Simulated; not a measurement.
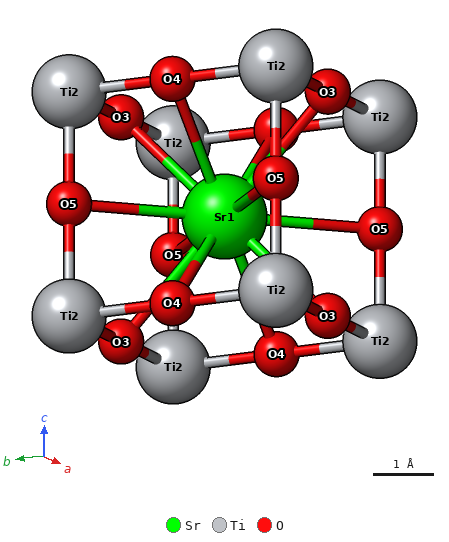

Figure 1. The structure (ball-and-stick view of the cell of the calculation, seen at an oblique angle; atoms are numbered from 1 in the order of the input).

## Two runs on SrTiO3

System: SrTiO3 (Pm-3m, 5 atoms in the cell).
Method of the first run: DFT PBE, scalar-relativistic, plane waves, PAW, no spin polarisation.

The structure derives from an entry of the Crystallography Open Database. Text and figures count atoms from 1; the logs count them from 0 in places.

## Input file, the first run
```yaml
crystal:
  lattice:
    - [3.90528, 0.0, 0.0]
    - [0.0, 3.90528, 0.0]
    - [0.0, 0.0, 3.90528]
  atoms:
    - { symbol: Sr, position: [0.5, 0.5, 0.5] }
    - { symbol: Ti, position: [0.0, 0.0, 0.0] }
    - { symbol: O, position: [0.5, 0.0, 0.0] }
    - { symbol: O, position: [0.0, 0.5, 0.0] }
    - { symbol: O, position: [0.0, 0.0, 0.5] }
basis:
  ecutwfc: 420
  fft_grid_basis: typed
kpoints:
  mp_grid: { grid: [6, 6, 6] }
hamiltonian:
  xc: pbe
scf:
  occupations: { method: gaussian, width: 0.05 }
output:
  forces: true
  stress: true
  eigenvalues: true
  bader: true
  write_density: true
  volumetric_format: npy
  elf: true
```

Launched with:
```bash
dft run input.yaml --threads 2 --pin off --max-ram 4096MiB --backend cpu --events-out ev --progress --plain --runs-dir out
```

Hardware: 2 threads of Intel Xeon @ 2.50GHz (Skylake/Cascade Lake), 32 GiB of memory available, shared host.

## Output, shortened to warnings, some set-up lines, iterations and results (the first run)
```
Basis set: ecut = 420 eV, 1189 PW (Γ), exchange–correlation on 54×54×54 points (8 copies of the dense FFT grid, shifted against one another)
Symmetry: 48 space group operations
k-points: 20 of 216
Initial density: superposition of atomic densities (neutral atoms: chi_scale 0, normalization atom), corrected by the library's trained network
[...]
SCF iter   1: F=—  HF=-7754.465208 eV  |F-HF|=—  |Δ(HF+E_count)|=         —  Δρ=2.01e-3  dr2=1.35e-3  ethr=1.77e-3  ⟨swp⟩=7.4  Hψ=2605  notcnv=0
SCF iter   2: F=—  HF=-7754.467419 eV  |F-HF|=—  |Δ(HF+E_count)|=   2.21e-3  Δρ=9.43e-4  dr2=2.18e-4  ethr=3.37e-6  ⟨swp⟩=3.5  Hψ=1096  notcnv=0
SCF iter   3: F=—  HF=-7754.467545 eV  |F-HF|=—  |Δ(HF+E_count)|=   1.25e-4  Δρ=2.18e-4  dr2=1.90e-5  ethr=5.44e-7  ⟨swp⟩=2.5  Hψ=700  notcnv=0  defer=1
SCF iter   4: F=—  HF=-7754.468179 eV  |F-HF|=—  |Δ(HF+E_count)|=   6.35e-4  Δρ=3.88e-5  dr2=1.26e-6  ethr=4.76e-8  ⟨swp⟩=2.0  Hψ=851  notcnv=0  defer=2
SCF iter   5: F=—  HF=-7754.468179 eV  |F-HF|=—  |Δ(HF+E_count)|=   9.55e-8  Δρ=1.77e-5  dr2=3.41e-7  ethr=3.15e-9  ⟨swp⟩=2.1  Hψ=682  notcnv=0  defer=2
SCF iter   6: F=-7754.468179 eV  HF=-7754.468179 eV  |F-HF|=1.40e-8  |Δ(HF+E_count)|=   5.88e-8  Δρ=4.06e-6  dr2=2.04e-8  ethr=2.50e-10  ⟨swp⟩=8.8  Hψ=2434  notcnv=0
SCF 1 converged in 6 iterations: F = -7754.468179 eV  dr2 = 2.04e-8
SCF converged after 6 iterations
Free energy (F): -7754.468179 eV
Harris-Foulkes:  -7754.468179 eV  (|F-HF|=1.40e-8)
Internal energy: -7754.468179 eV  (E = F + TS)
E sigma→0 (E₀):  -7754.468179 eV
Fermi energy:    10.934152 eV
--- Per-component energies (eV) ---
  E_band       = -204.887134
  E_kinetic    = 1048.523841
  E_local      = -2384.443622  (includes V_loc(G=0)·N_el)
  E_nonlocal   = 348.034960
  E_hartree    = 834.931661
  E_xc         = -496.673789
  E_vxc        = -572.529713  (∫ρ·V_xc dr)
  E_paw        = -4213.753862  (= ΣΔE_a)
  E_vpaw       = -314.340452  (= ΣTr[D̂ρ^β])
  E_aug_tail   = 0.007572  (compensation charges beyond the density's cutoff)
  E_ewald      = -2891.094941
  E_smearing   = -0.000000  (= −TS)
  E_closure    = -0.000000  (closes the sum)
  Σ components = -7754.468179   (vs F -7754.468179, Δ=0.00e0)
--- Forces (eV/Å), atoms counted from 1 ---
  atom   1  Sr     0.00000000     0.00000000     0.00000000
  atom   2  Ti    -0.00000000    -0.00000000    -0.00000000
  atom   3  O      0.00000000    -0.00000000     0.00000000
  atom   4  O      0.00000000     0.00000000     0.00000000
  atom   5  O      0.00000000     0.00000000     0.00000000
  max |Σ_I F_I| component: 4.37e-29 eV/Å
--- Stress (GPa, compression-positive) ---
        4.285144      -0.000000       0.000000
       -0.000000       4.285144      -0.000000
        0.000000       0.000000       4.285144
  P = ⅓ Tr σ = 4.2851 GPa (42.851 kbar)
--- Bader charges: 5 sites ---
  site symbol  charge [e]  shift [e]
     0     Sr      1.5911     0.0000
     1     Ti      2.2396     0.0040
     2      O     -1.2769     0.0013
     3      O     -1.2769     0.0013
     4      O     -1.2769     0.0013
  estimated error of the sums over rays = 4.0e-4 e
```

The input of the second run differs as follows (lines with − go, lines with + come):
```diff
-  xc: pbe
+  xc: hse06
-  elf: true
```

How does the second run compare with the first run?

The total energies belong to different methods, so their difference says nothing on which is more stable or more accurate. The gap on the mesh goes from 1.89 to 3.34 eV. The pressure goes from 4.29 to −1.55 GPa. The functional changes from PBE to HSE06. Exact exchange removes part of the self-interaction error of semilocal functionals, which pushes filled and empty levels apart. The SCF takes 13 iterations against 6. On the same kind of shared host the second run took about 2.6 times as long.

## Output, shortened to warnings, some set-up lines, iterations and results (the second run)
```
Warning: output.stress: scf.convergence.dr2_threshold = 1e-7 eV (the SCF's general default) is looser than the 5e-10 eV advised for a printed stress (1e-10 eV for each atom of the cell: 5). What an SCF threshold leaves in a stress goes as its square root, and in the free energy as the threshold itself, and one threshold admits the most on a small cell: of the crystals measured, under no hybrid …
Warning: output.stress: scf.exx.energy_threshold = 1e-6 eV is looser than the 5e-8 eV advised for a stress under a hybrid functional (1e-8 eV for each atom of the cell: 5). Every SCF of the exchange loop can meet its threshold on dr2 while the loop round them stops early: no threshold on dr2 bounds what that leaves in the stress. Set scf.exx.energy_threshold to 5e-8 eV or tighter. The threshold …
Basis set: ecut = 420 eV, 1189 PW (Γ), exchange–correlation on 54×54×54 points (8 copies of the dense FFT grid, shifted against one another)
Symmetry: 48 space group operations
k-points: 20 of 216
Initial density: superposition of atomic densities (neutral atoms: chi_scale 0, normalization atom), corrected by the library's trained network
[...]
SCF iter   1: F=—  HF=-7754.471642 eV  |F-HF|=—  |Δ(HF+E_count)|=         —  Δρ=2.02e-3  dr2=1.14e-3  ethr=1.77e-3  ⟨swp⟩=6.8  Hψ=2182  notcnv=0
SCF iter   2: F=-7754.473107 eV  HF=-7754.473181 eV  |F-HF|=7.36e-5  |Δ(HF+E_count)|=   1.54e-3  Δρ=9.85e-4  dr2=2.95e-4  ethr=2.84e-6  ⟨swp⟩=5.8  Hψ=1775  notcnv=0  defer=6
SCF 1 stopped early in 2 iterations: F = -7754.473107 eV  dr2 = 2.95e-4
SCF iter   1: F=—  HF=-7756.348042 eV  |F-HF|=—  |Δ(HF+E_count)|=         —  Δρ=2.74e-2  dr2=6.65e-1  ethr=7.38e-6  ⟨swp⟩=9.2  Hψ=2364  notcnv=0
SCF iter   2: F=—  HF=-7756.277459 eV  |F-HF|=—  |Δ(HF+E_count)|=   7.06e-2  Δρ=2.85e-2  dr2=5.14e-1  ethr=7.38e-6  ⟨swp⟩=6.5  Hψ=2199  notcnv=0  defer=7
[... 6 lines ...]
SCF iter   1: F=—  HF=-7756.196765 eV  |F-HF|=—  |Δ(HF+E_count)|=         —  Δρ=5.39e-5  dr2=7.12e-7  ethr=9.55e-7  ⟨swp⟩=4.5  Hψ=1221  notcnv=0
SCF iter   2: F=—  HF=-7756.196767 eV  |F-HF|=—  |Δ(HF+E_count)|=   2.42e-6  Δρ=3.25e-5  dr2=2.22e-7  ethr=1.25e-9  ⟨swp⟩=4.2  Hψ=1597  notcnv=0  defer=1
SCF iter   3: F=—  HF=-7756.196767 eV  |F-HF|=—  |Δ(HF+E_count)|=   4.68e-8  Δρ=1.45e-5  dr2=5.30e-8  ethr=5.11e-10  ⟨swp⟩=2.3  Hψ=917  notcnv=0  defer=1
SCF iter   4: F=-7756.196767 eV  HF=-7756.196767 eV  |F-HF|=3.90e-10  |Δ(HF+E_count)|=   1.44e-8  Δρ=1.23e-6  dr2=6.62e-9  ethr=8.76e-11  ⟨swp⟩=2.9  Hψ=1007  notcnv=0  defer=4
SCF 3 converged in 4 iterations: F = -7756.196767 eV  dr2 = 6.62e-9
  Residual-converged pass: ⟨swp⟩=3.8  Hψ=1273  notcnv=0  max |occ|·‖R‖ = 2.4e-6 eV (tolerance 2.4e-6 eV)  dr2=6.70e-9  dr2_onsite=6.24e-11  max |Δocc| = 0.0e0
hybrid outer 2: dexx = +1.571e-6 eV, tail = 4.30e-8 eV, Δε = 2.83e-3 eV (about 7.03e-5 eV left of the loop's levels)
hybrid SCF converged: 2 outer / 11 inner (+2 warm-up), last move |dexx| = 1.57e-6 eV, tail = 4.30e-8 eV
Stability not checked: this state was not tested for a lower state beside it, because the functional holds exact exchange (a hybrid, or Hartree-Fock), whose exchange loop this test does not read (fock_operator; see scf.lower_state_search)
Free energy (F): -7756.196767 eV
Frozen-core exchange: fock
Harris-Foulkes:  -7756.196767 eV  (|F-HF|=3.90e-10)
Internal energy: -7756.196767 eV  (E = F + TS)
E sigma→0 (E₀):  -7756.196767 eV
Fermi energy:    10.636603 eV
--- Per-component energies (eV) ---
  E_band       = -291.391115
  E_kinetic    = 1050.346433
  E_local      = -2371.755771  (includes V_loc(G=0)·N_el)
  E_nonlocal   = 340.839712
  E_hartree    = 827.524869
  E_xc         = -398.362177
  E_vxc        = -456.303229  (∫ρ·V_xc dr)
  E_exx        = -121.769880  (= α·E_x^exact, valence–valence)
  E_paw        = -4191.308592  (= ΣΔE_a)
  E_vpaw       = -266.034196  (= ΣTr[D̂ρ^β])
  E_aug_tail   = 0.007510  (compensation charges beyond the density's cutoff)
  E_ewald      = -2891.094941
  E_core_change = -0.623933  (= ΣΔE_core)
  E_smearing   = -0.000000  (= −TS)
  E_closure    = 0.000002  (closes the sum)
  Σ components = -7756.196767   (vs F -7756.196767, Δ=9.09e-13)
--- Forces (eV/Å), atoms counted from 1 ---
  atom   1  Sr     0.00000000     0.00000000    -0.00000000
  atom   2  Ti    -0.00000000    -0.00000000    -0.00000000
  atom   3  O     -0.00000000    -0.00000000     0.00000000
  atom   4  O      0.00000000     0.00000000     0.00000000
  atom   5  O      0.00000000     0.00000000     0.00000000
  max |Σ_I F_I| component: 9.75e-30 eV/Å
--- Stress (GPa, compression-positive) ---
       -1.551891      -0.000000       0.000000
       -0.000000      -1.551891       0.000000
        0.000000       0.000000      -1.551891
  P = ⅓ Tr σ = -1.5519 GPa (-15.519 kbar)
--- Bader charges: 5 sites ---
  site symbol  charge [e]  shift [e]
     0     Sr      1.6401     0.0000
     1     Ti      2.4196     0.0043
     2      O     -1.3532     0.0014
     3      O     -1.3532     0.0014
     4      O     -1.3532     0.0014
  estimated error of the sums over rays = 4.3e-4 e
```

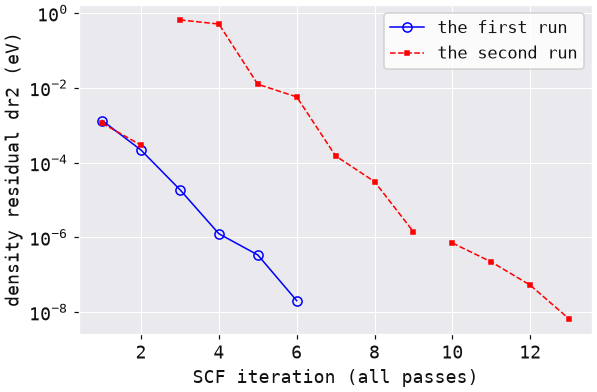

Figure 2. Convergence of the two runs: density residual dr2 against the SCF iteration. A break in a curve parts two SCF passes. The first run takes 6 iterations in all, and the second run takes 13.

## The two runs side by side

```tsv
quantity	the first run	the second run
outcome	converged	converged
free energy per atom (eV)	−1550.8936	−1551.2394
gap on the mesh (eV)	1.89	3.34
pressure (GPa)	4.29	−1.55
largest force (eV/Å)	0.000	0.000
SCF iterations	6	13
irreducible k-points	20	20
plane waves at Γ	1189	1189
wall time (shared host)	30 s	78 s
```

For the second run: Warnings: the exchange loop's threshold is looser than advised for the stress; the SCF threshold is looser than advised for the printed stress.
